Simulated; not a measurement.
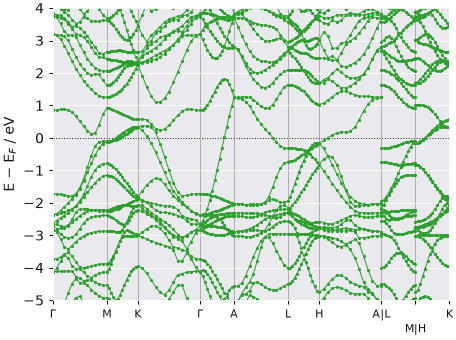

Band structure. Energies are counted from the Fermi level.

> What lattice type does the k path imply?

A hexagonal (primitive) lattice: the path Γ–M–K–Γ–A–L–H–A|L–M|H–K runs through the special points of its Brillouin zone.

This input was run:

```
crystal:
  lattice:
    - [4.7796805937, 0.0, 0.0]
    - [-2.3898402968, 4.1393248162, 0.0]
    - [0.0, 0.0, 6.5552349491]
  atoms:
    - { symbol: Ta, position: [0.5, 0.0, 0.5] }
    - { symbol: Ta, position: [0.5, 0.5, 0.8333333333] }
    - { symbol: Ta, position: [0.0, 0.5, 0.1666666667] }
    - { symbol: Si, position: [0.1583094661, 0.3166189323, 0.5] }
    - { symbol: Si, position: [0.8416905339, 0.1583094661, 0.8333333333] }
    - { symbol: Si, position: [0.6833810677, 0.8416905339, 0.1666666667] }
    - { symbol: Si, position: [0.8416905339, 0.6833810677, 0.5] }
    - { symbol: Si, position: [0.1583094661, 0.8416905339, 0.8333333333] }
    - { symbol: Si, position: [0.3166189323, 0.1583094661, 0.1666666667] }
basis:
  ecutwfc: 500
kpoints:
  mp_grid: { grid: [12, 12, 6] }
  band_path:
    path:
      - [[0.0, 0.0, 0.0], [0.5, 0.0, 0.0], [0.33333333, 0.33333333, 0.0], [0.0, 0.0, 0.0], [0.0, 0.0, 0.5], [0.5, 0.0, 0.5], [0.33333333, 0.33333333, 0.5], [0.0, 0.0, 0.5]]
      - [[0.5, 0.0, 0.5], [0.5, 0.0, 0.0]]
      - [[0.33333333, 0.33333333, 0.5], [0.33333333, 0.33333333, 0.0]]
    npoints: 14
hamiltonian:
  xc: r2scan
scf:
  occupations: { method: gaussian, width: 0.1 }
  n_extra_bands: 22
output:
  forces: true
  stress: true
  eigenvalues: true
  populations: true
  dos: { projected: true, de: 0.02, nscf_kmesh: { grid: [18, 18, 9] } }
  bader: true
```

Launched with:
```bash
dft run input.yaml --threads 2 --pin off --max-ram 5120MiB --backend cpu --events-out ev --progress --plain --runs-dir out
```

> Metal, semiconductor or insulator?

A metal: 2 bands cross the Fermi level along this path.

> Which levels at L lie nearest to the Fermi level?

At L the nearest levels lie 0.33 eV below and 1.64 eV above the Fermi level.

Spin-orbit coupling is left out, which matters for Ta.

Run time: the r2SCAN single point behind this (9 atoms in its input) took 6.3 min of wall time on 2 threads of Intel Xeon at 2.5 GHz (Skylake/Cascade Lake), with a peak memory of 1.4 GiB. The host was shared with other jobs. The program was a development build.
